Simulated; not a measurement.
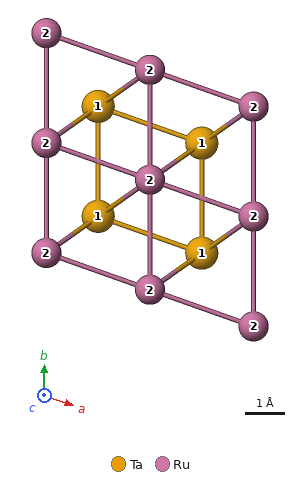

Energy scan for solid TaRu (Cmmm), in which the cell is strained along x alone, with the atoms kept at their fractional coordinates. x, y and z are the Cartesian axes of the input. The picture shows the reference cell. A ball-and-stick model of the cell of the calculation, repeated 2 × 2 × 2 with one cell outlined, seen along the c axis.

Theory: DFT r2SCAN, scalar-relativistic, plane waves, PAW. (plane-wave cutoff 500 eV; k-point mesh 18 × 18 × 12; occupations gaussian; smearing width 0.15 eV; no spin polarisation). Energies (free energies at the smearing named) are counted from the cell as listed in its source, which wasn't relaxed.

Input file:
```yaml
crystal:
  lattice:
    - [1.654122, -2.341613, 0.0]
    - [1.654122, 2.341613, 0.0]
    - [0.0, 0.0, 4.162423]
  atoms:
    - { symbol: Ta, position: [0.5, 0.5, 0.5] }
    - { symbol: Ru, position: [0.0, 0.0, 0.0] }
basis:
  ecutwfc: 500
kpoints:
  mp_grid: { grid: [18, 18, 12] }
hamiltonian:
  xc: r2scan
scf:
  occupations: { method: gaussian, width: 0.15 }
output:
  forces: true
  stress: true
  eigenvalues: true
  write_density: true
  write_potential: true
  elf: true
  volumetric_format: npy
```

Launched with:
```bash
dft run input.yaml --threads 1 --pin off --max-ram 2560MiB --backend cpu --events-out ev --progress --plain --runs-dir out
```

Question: Predict the energy profile (the strain: −0.040, −0.030, −0.020, −0.010, 0.000, 0.010, 0.020, 0.030, 0.035, 0.040).

Answer:
```tsv
strain	energy change (meV/atom)
−0.040	7.2
−0.030	0.4
−0.020	−2.8
−0.010	−2.9
0.000	0.0
0.010	5.6
0.020	13.8
0.030	24.2
0.035	30.3
0.040	36.8
```

The lowest computed point lies at the strain −0.01 (−2.9 meV/atom). At the ends of the scan the energy is 7.2 meV/atom (−0.04) and 36.8 meV/atom (0.04). The unrelaxed reference is under a pressure of −5.2 GPa, which tilts the curve. The distortion keeps the space group Cmmm. At the strain −0.04 the cell of the drawing goes a 2.867 → 2.829 Å, b 2.867 → 2.829 Å, γ 109.5° → 111.7°.

As a plot:

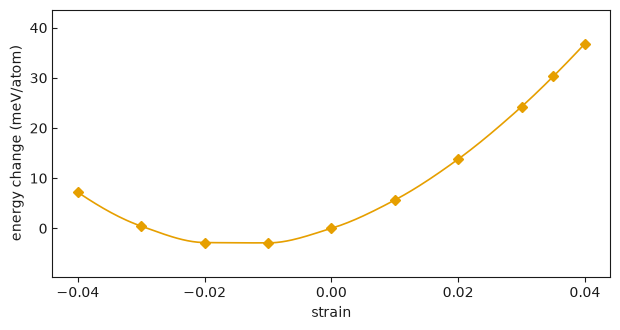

Time and hardware: 10 of the runs behind this (r2SCAN single point; inputs of 2 atoms) needed 64 s to 1.7 min of wall time each (median 76 s), on one thread of Intel Xeon at 2.5 GHz (Skylake/Cascade Lake). The hosts were shared with other jobs. The program was a development build.
